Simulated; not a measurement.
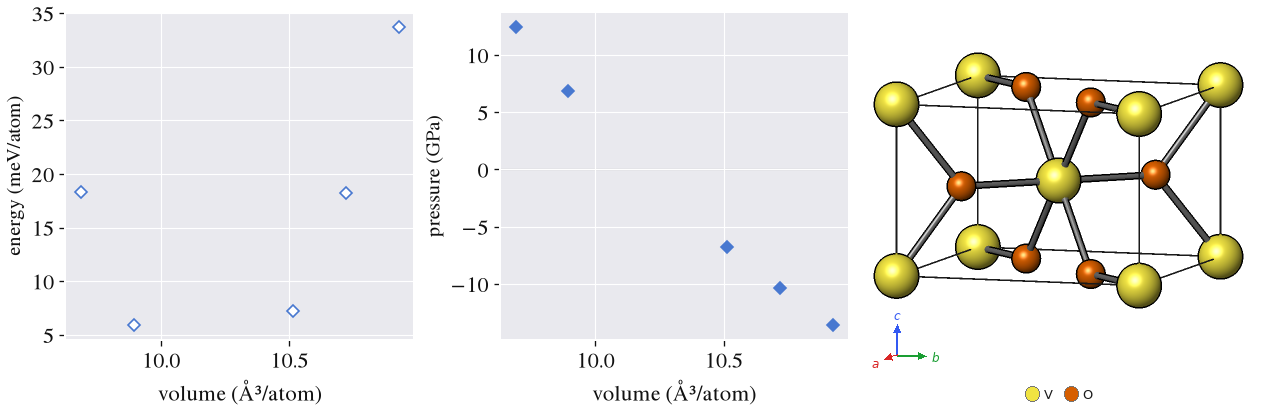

Plotted: energy and pressure against volume for VO₂, space group P4_2/mnm (No. 136). The conventional cell is drawn beside the plot.

Cell as given: a = 4.507 Å, b = 4.507 Å, c = 3.044 Å, α = 90.00°, β = 90.00°, γ = 90.00°; 6 atoms.

How it was computed, with an electronic-structure code: plane-wave DFT, collinear spins; energies at scaled volumes of the given cell, shape and fractions fixed, counted from the fit's minimum, third-order Birch-Murnaghan fit. Level: BLYP, collinear spin.

k mesh 6×6×9; occupations Fermi–Dirac; smearing width 0.05 eV; potentials built-in PAW; wave cutoff 420 eV; density cutoff 1680 eV.

The points at volume 10.10 Å³/atom and 10.31 Å³/atom are left out of the plot. What values does the calculation give there?

```csv
volume (Å³/atom),energy (meV/atom),pressure (GPa)
10.10,0.45,1.80
10.31,1.10,-2.71
```

Note: the functional was run on potentials made for another functional; the atomic fractions, and in a volume scan the shape, are frozen while scaling, which makes layered, chain and framework solids too stiff.

Cost: the BLYP equation of state behind this (6 atoms in its input) needed 66 s of wall time on 2 threads of Arm Neoverse V1. The host was shared, and the program was a development build.
